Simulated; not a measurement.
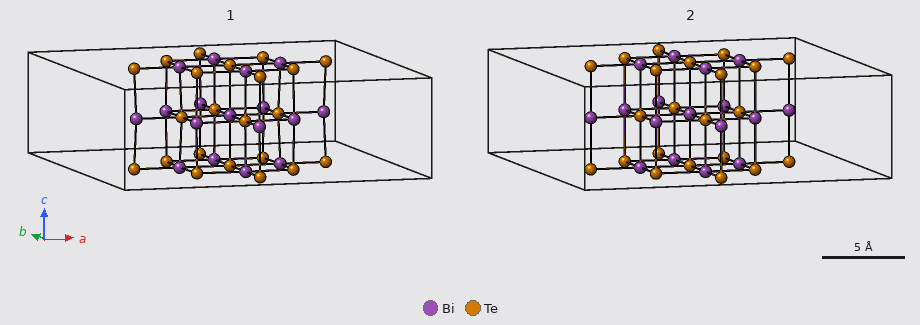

Two geometries of a wire of composition BiTe, drawn at one scale. One is the start of a relaxation, the other its converged end. A ball-and-stick model of the cell of the calculation, with the vacuum cut short (origin shifted), seen slightly off an axis.

All numbers below come from an electronic-structure code, DFT PBEsol, scalar-relativistic, plane waves, PAW. (plane-wave cutoff 420 eV; k-point mesh 1 × 1 × 9; occupations gaussian; smearing width 0.05 eV; no spin polarisation; cell relaxed at fixed a, b, alpha, beta, gamma; force threshold 0.02 eV/Å; at most 45 steps)

Which one is relaxed?

Structure 1 is the relaxed one. Case: wire along [0 0 1], 26 atoms a period. After 4 accepted moves (5 points after the start) the energy has fallen by 1.656 eV per cell of the calculation. Largest force component: 0.89 eV/Å at the start, 0.0038 eV/Å at the end. The SCF was repeated once at an unchanged geometry on a basis and grid sized afresh for the cell, which shifted the energy by 4.1 meV per cell of the calculation at most. The largest moves, 0.35 Å, are those of Bi atoms. By element the largest moves are Bi 0.35 Å, Te 0.22 Å. Along the periodic axis the drawn cell goes c 6.394 → 6.225 Å (−2.6 %). Among the contacts that change: Bi–Te 3.197 → 2.931 Å, Bi–Te 3.197 → 3.111 Å, Bi–Te 3.197 → 3.143 Å, Bi–Te 3.197 → 3.245 Å. Among the angles between lasting bonds that change: Te–Bi–Te 180.0° → 174.9°, Bi–Te–Bi 90.0° → 95.0°, Bi–Te–Bi 180.0° → 175.2°.

Limits of the set-up: the cell has an odd number of electrons but was run without spin polarisation.

Run time: the PBEsol cell relaxation behind this (26 atoms in its input) took 29 min (wall time) on 4 threads of AMD EPYC (Zen 3), with a peak memory of 8.3 GiB. The command was `dft run input.yaml --threads 4 --pin off --max-ram 11264MiB --backend cpu --events-out ev --progress --plain --runs-dir out`. The host was shared, so the time is rough. The program was a development build.
